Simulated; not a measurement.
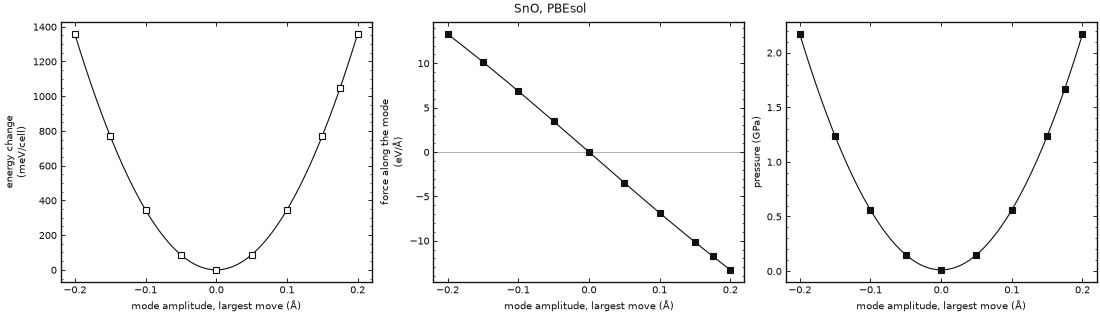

The figure shows the energy change, force along the mode and pressure against mode amplitude for SnO, space group Cmce (No. 64).

The given structure:
```xyz
8
Lattice="2.6905 -2.6905 0.0000 2.6905 2.6905 0.0000 0.0000 0.0000 9.4948" Properties=species:S:1:pos:R:3 pbc="T T T"
Sn    2.6905   -2.6861    9.4935
Sn    2.6905    2.6861    4.7461
Sn    2.6905   -0.0044    2.4415
Sn    2.6905    0.0044    7.1889
O     1.3452    1.3410    3.5938
O     4.0357   -1.3410    8.3412
O     4.0357    1.3410    3.5938
O     1.3452   -1.3410    8.3412
```

Displacement pattern for amplitude 1 (x, y, z for each atom, in the order of the cell):
```json
{"atom": "Sn1", "x": "0.00", "y": "0.00", "z": "1.00"}
{"atom": "Sn2", "x": "0.00", "y": "0.00", "z": "-1.00"}
{"atom": "Sn3", "x": "0.00", "y": "0.00", "z": "1.00"}
{"atom": "Sn4", "x": "0.00", "y": "0.00", "z": "-1.00"}
{"atom": "O5", "x": "0.00", "y": "0.00", "z": "0.00"}
{"atom": "O6", "x": "0.00", "y": "0.00", "z": "0.00"}
{"atom": "O7", "x": "0.00", "y": "0.00", "z": "0.00"}
{"atom": "O8", "x": "0.00", "y": "0.00", "z": "0.00"}
```

Computed with an electronic-structure code: a normal mode of the cell frozen into a crystal at growing amplitude, by plane-wave density functional theory with PAW datasets, free energies less that of the undisturbed cell, pressure positive in compression; scalar-relativistic. Level: PBEsol, no spin polarisation.

- wave cutoff: 420 eV
- k mesh: 10×10×4
- occupations: Gaussian
- smearing width: 0.15 eV
- k shift: (0, 0, 0) (mesh steps)
- start: relaxed

The points at mode amplitude −0.15, −0.05, 0.1 and 0.2 follow from computed ones by symmetry.

### Does the undistorted structure sit at the bottom of the curve?

Yes: the energy rises on both sides of the starting structure, which is therefore a minimum along this path.

### Read off the course of the force along the mode.

It falls from 13.3 eV/Å at mode amplitude −0.200 Å to −13.3 eV/Å at 0.200 Å, and changes sign near 0.000 Å.

Run times: 6 of the runs behind this (PBEsol single point; inputs of 8 atoms) needed 42 to 58 s of wall time each (median 45 s), on 2 threads of Intel Xeon at 2.5 GHz (Skylake/Cascade Lake). Launch command: `dft run input.yaml --threads 2 --pin off --max-ram 5120MiB --backend cpu --events-out ev --progress --plain --runs-dir out`. The hosts were shared with other jobs. The program was a development build.
